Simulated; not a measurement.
System: Te$_{4}$Pt$_{3}$.

```cif
data_structure
_symmetry_space_group_name_H-M 'P 1'
_symmetry_Int_Tables_number 1
_cell_length_a 3.9956
_cell_length_b 3.9956
_cell_length_c 35.1851
_cell_angle_alpha 90.000
_cell_angle_beta 90.000
_cell_angle_gamma 120.000
_cell_volume 486.46
loop_
_atom_site_label
_atom_site_type_symbol
_atom_site_fract_x
_atom_site_fract_y
_atom_site_fract_z
_atom_site_occupancy
Te1 Te 0.33333 0.66667 0.11187 1
Te2 Te 0.00000 0.00000 0.44521 1
Te3 Te 0.66667 0.33333 0.77854 1
Te4 Te 0.33333 0.66667 0.22146 1
Te5 Te 0.00000 0.00000 0.55479 1
Te6 Te 0.66667 0.33333 0.88813 1
Te7 Te 0.00000 0.00000 0.29448 1
Te8 Te 0.66667 0.33333 0.62781 1
Te9 Te 0.33333 0.66667 0.96114 1
Te10 Te 0.66667 0.33333 0.03886 1
Te11 Te 0.33333 0.66667 0.37219 1
Te12 Te 0.00000 0.00000 0.70552 1
Pt1 Pt 0.00000 0.00000 0.00000 1
Pt2 Pt 0.66667 0.33333 0.33333 1
Pt3 Pt 0.33333 0.66667 0.66667 1
Pt4 Pt 0.00000 0.00000 0.14632 1
Pt5 Pt 0.66667 0.33333 0.47965 1
Pt6 Pt 0.33333 0.66667 0.81298 1
Pt7 Pt 0.66667 0.33333 0.18702 1
Pt8 Pt 0.33333 0.66667 0.52035 1
Pt9 Pt 0.00000 0.00000 0.85368 1
```

Space group R-3m.

Theory: DFT PBEsol, scalar-relativistic, plane waves, PAW.

**What will maps of the valence pseudo-density and electron localisation function show?**

Te–Pt (2.61 Å): ρ is about 0.54 e/Å³ halfway; the ELF is about 0.45 at the midpoint.
Bader's partition of the density gives Te +0.27 to +0.39 and Pt −0.52 to −0.40 e.

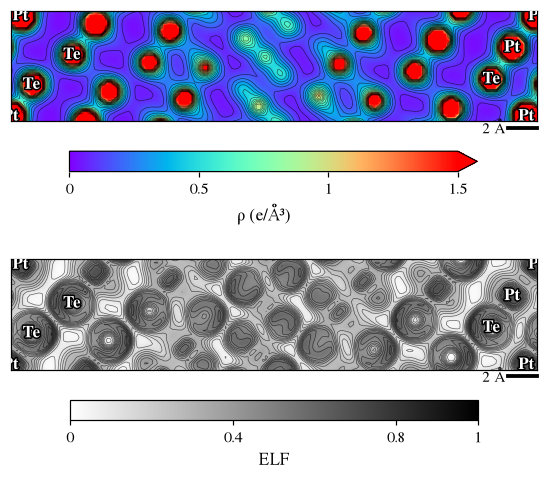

Computed valence pseudo-density and electron localisation function on the (111) plane of the conventional cell, in this order. Atoms just off the plane (Te, 0.3 Å away and Pt, 0.3 Å away) can leave unmarked features too.

The PBEsol single point behind this (7 atoms in its input) took 5.4 min of wall time on 2 threads of Arm Neoverse V1, with a peak memory of 3.6 GiB. Launch command: `dft run input.yaml --threads 2 --pin off --max-ram 5120MiB --backend cpu --events-out ev --progress --plain --runs-dir out`. The host was shared with other jobs. The program was a development build.
